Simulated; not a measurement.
## Run report: Be$_{2}$C, band-structure calculation

System: Be$_{2}$C (I4/mmm, 3 atoms in the cell).
Method: DFT, LDA, all-electron LAPW, scalar-relativistic, no spin polarisation.

The structure derives from an entry of the Crystallography Open Database. It belongs to a series of runs on one base structure; here: equal xx and yy strain of -1 %.

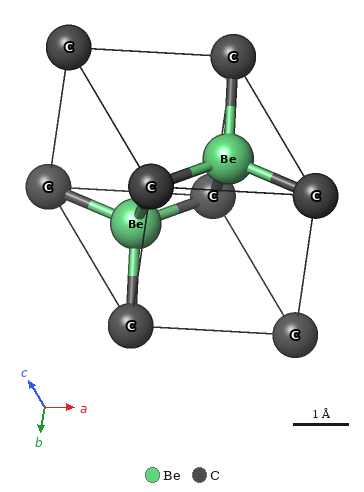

*The structure as given in the input (ball-and-stick view of the reduced cell, seen at an oblique angle). An atom can appear more than once, as a periodic image.*

Near neighbours in the periodic cell (some may lie outside the picture): Be has 4 C at 1.86 Å; C has 8 Be at 1.86 Å.

## The input
```yaml
crystal:
  lattice:
    - [0.0, 2.14335, 2.165]
    - [2.14335, 0.0, 2.165]
    - [2.14335, 2.14335, 0.0]
  atoms:
    - { symbol: Be, position: [0.25, 0.25, 0.25] }
    - { symbol: Be, position: [0.75, 0.75, 0.75] }
    - { symbol: C, position: [0.0, 0.0, 0.0] }
kpoints:
  mp_grid: { grid: [14, 14, 14] }
  band_path:
    path:
      - [0.0, 0.0, 0.0]
      - [0.0, 0.5, 0.5]
      - [0.25, 0.75, 0.5]
      - [0.0, 0.5, 0.0]
      - [0.0, 0.0, 0.0]
      - [0.5, 0.5, 0.0]
      - [0.3725125, 0.6274875, 0.0]
      - [-0.3725125, 0.3725125, 0.0]
      - [0.0, 0.0, 0.0]
    npoints: 5
scf:
  occupations: { method: fermi_dirac, width: 0.08 }
hamiltonian:
  xc: lda
  pseudopotentials: { kind: all_electron, lapw: { basis_error: 0.0005 } }
output:
  forces: true
  stress: true
  eigenvalues: true
```

Command:
```bash
dft run input.yaml --threads 1 --pin off --max-ram 4096MiB --backend cpu --events-out ev --progress --plain --runs-dir out
```

## What the program printed
```
LAPW: plane waves up to 9.157 Å⁻¹, error target 5.0e-4 eV per atom; small_component_spin mean_spin; Be in spheres of 0.872 Å, 4 of its electrons in bands, Dirac shells []; C in spheres of 0.991 Å, 6 of its electrons in bands, Dirac shells [] (how accurate: hamiltonian.pseudopotentials.lapw.basis_error, Limitations)
Engine: dft, aarch64-unknown-linux-gnu
Pseudopotentials: kind: all_electron
Pseudopotential: Be, LAPW, valence charge 4, lapw/all_electron/scalar/gaussian/Be, Koelling and Harmon's equation, gaussian nucleus
Pseudopotential: C, LAPW, valence charge 6, lapw/all_electron/scalar/gaussian/C, Koelling and Harmon's equation, gaussian nucleus
Functional definition: SPW92
  exchange = slater_x
  correlation = pw_c
Crystal: 3 atoms, lattice volume = 19.892 Å³
Basis set: ecut = 319.49925287992346 eV, 259 PW (Γ), exchange–correlation at level 2
Bands: 11, of which v1, the nominal top of the filled ones, is band 7 counted from 1 (6 counted from 0)
Symmetry: 16 space group operations
Space group: I4/mmm (ITA 139), of the structure as read, at distance tolerance 2.7e-5 Å
k-points: 244 of 2744
Non-local potential: Be, projectors of the file, none
Non-local potential: C, projectors of the file, none
Initial density: superposition of atomic densities (chi_scale 0.1, normalization cell, long waves kept (reshape's long-wave potential 0.00 eV rms))
Initial wavefunctions: plane waves of lowest kinetic energy (no species holds an atomic orbital)
Functional: x = slater, c = lda
iter 1 solved again at ethr=1.91e-2 eV; its pass at ethr=1.00e-1 eV (dr2=2.68e0 eV) is discarded
SCF iter   1: F=—  HF=-1825.845166 eV  |F-HF|=—  |Δ(HF+E_count)|=         —  Δρ=1.04e-1  dr2=2.68e0  ethr=1.91e-2  ⟨swp⟩=2.0  Hψ=20611  notcnv=0
preconditioner: auto → none  [insulator: Δε(μ)=2.765 eV  Ē_g=14.598 eV  σ=0.080 eV  W_gap=1.00  n_scr=8 (ndim 8)  ℏωp=23.5 eV  f_vac=0.000  D(μ)=0.00/eV (n_scr^D=0)  ε∞_Penn≈3.6]
iter 2 solved again at ethr=6.56e-4 eV; its pass at ethr=1.91e-2 eV (dr2=9.18e-2 eV) is discarded
SCF iter   2: F=—  HF=-1824.762736 eV  |F-HF|=—  |Δ(HF+E_count)|=    1.08e0  Δρ=2.50e-2  dr2=9.19e-2  ethr=6.56e-4  ⟨swp⟩=2.1  Hψ=14320  notcnv=0
SCF iter   3: F=—  HF=-1824.681689 eV  |F-HF|=—  |Δ(HF+E_count)|=   8.10e-2  Δρ=1.16e-2  dr2=2.80e-2  ethr=6.56e-4  ⟨swp⟩=2.1  Hψ=8092  notcnv=0
SCF iter   4: F=—  HF=-1824.672669 eV  |F-HF|=—  |Δ(HF+E_count)|=   9.02e-3  Δρ=8.54e-4  dr2=1.64e-4  ethr=2.00e-4  ⟨swp⟩=2.0  Hψ=7124  notcnv=0
SCF iter   5: F=—  HF=-1824.672642 eV  |F-HF|=—  |Δ(HF+E_count)|=   2.67e-5  Δρ=8.54e-5  dr2=5.69e-7  ethr=1.17e-6  ⟨swp⟩=2.0  Hψ=7092  notcnv=0
SCF iter   6: F=-1824.672643 eV  HF=-1824.672643 eV  |F-HF|=3.11e-9  |Δ(HF+E_count)|=   3.91e-7  Δρ=7.25e-6  dr2=3.80e-9  ethr=4.07e-9  ⟨swp⟩=3.0  Hψ=7837  notcnv=0
SCF 1 converged in 6 iterations: F = -1824.672643 eV  dr2 = 3.80e-9
NSCF: frozen V_eff on 41 k-points
SCF converged after 6 iterations
Free energy (F): -1824.672643 eV
Harris-Foulkes:  -1824.672643 eV  (|F-HF|=3.11e-9)
Internal energy: -1824.672639 eV  (E = F + TS)
E sigma→0 (E₀):  -1824.672641 eV
Entropy (-TS):   -0.000004 eV (-0.001 meV/atom)
Fermi energy:    10.699462 eV
--- Per-component energies (eV) ---
  E_band       = -826.046656
  E_kinetic    = 1808.509986
  E_xc         = -289.566915
  E_electrostatic = -3343.615709  (all electrons and nuclei)
  E_smearing   = -0.000004  (= −TS)
  E_closure    = 0.000000  (closes the sum)
  E_atoms      = -1805.181494  (free atoms, spherical and without spin; not in F)
  Σ components = -1824.672643   (vs F -1824.672643, Δ=0.00e0)
  Basis errors (estimates in eV, not in F): energy 2.6e-4 per atom: plane waves 2.4e-4 (1.4e-4 summed), levels above the bands 3.0e-48, relativity 2.8e-9, radial functions 1.7e-5, core shells 0.0e0; eigenvalues (radial functions only) 6.6e-6; not estimated: angular momenta, meshes, grids; target (lapw.basis_error) 5.0e-4; muffin-tin radii Be 0.872 Å, C 0.991 Å
--- Forces (eV/Å), atoms counted from 1 ---
  atom   1  Be     0.00000000    -0.00000000     0.00000000
  atom   2  Be    -0.00000000    -0.00000000     0.00000000
  atom   3  C     -0.00000000    -0.00000000     0.00000000
  max |Σ_I F_I| component: 8.67e-19 eV/Å
--- Stress (GPa, compression-positive) ---
       -2.983230       0.000000       0.000000
        0.000000      -2.983230       0.000000
        0.000000       0.000000      -8.708949
  P = ⅓ Tr σ = -4.8918 GPa (-48.918 kbar)
--- Band table (eV; the first three rows and the last of 244) ---
  k-point 0: bands = ["-251.6007", "-87.9665", "-87.9234", "-4.9284", "10.0167", "10.1050", "10.1050", "14.0882", "14.0882", "14.2363", "17.1541"]
  k-point 1: bands = ["-251.6007", "-87.9659", "-87.9239", "-4.8469", "9.3144", "9.8753", "9.9340", "14.3397", "14.4098", "14.6910", "17.3175"]
  k-point 2: bands = ["-251.6007", "-87.9643", "-87.9254", "-4.6036", "7.7648", "9.4750", "9.5446", "14.9067", "14.9596", "15.5379", "17.7951"]
  k-point 243: bands = ["-251.6007", "-87.9526", "-87.9361", "-1.3463", "3.2257", "5.3200", "5.3200", "11.3623", "16.1402", "23.3456", "23.3456"]
```

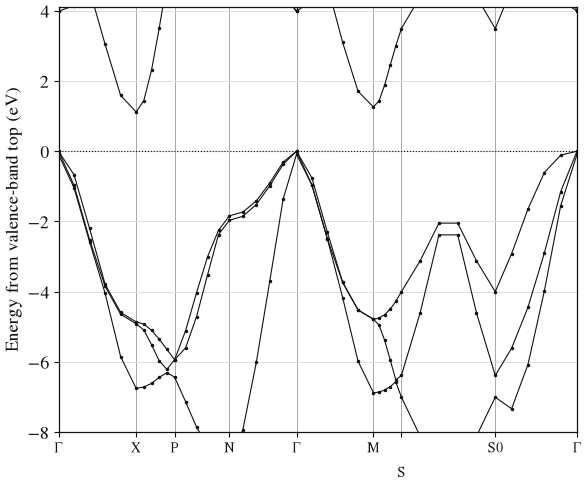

*Band structure along Γ–X–P–N–Γ–M–S–S0–Γ, with energies from the valence-band top.*

There is a gap of 1.12 eV on this path, indirect, from Γ to X.

## Key numbers

- outcome: converged
- space group (tolerance 0.01 Å): I4/mmm (139)
- electrons in bands: 14
- free energy: −1824.6726 eV
- Fermi energy: 10.699 eV
- pressure: −4.89 GPa
- electronic character: gap of 1.12 eV
- largest force (length of the vector): under 0.001 eV/Å
- hardware: 1 thread of Arm Neoverse V1, 24 GiB of memory available, shared host
- wall time: 23 s
- peak memory: 0.47 GiB
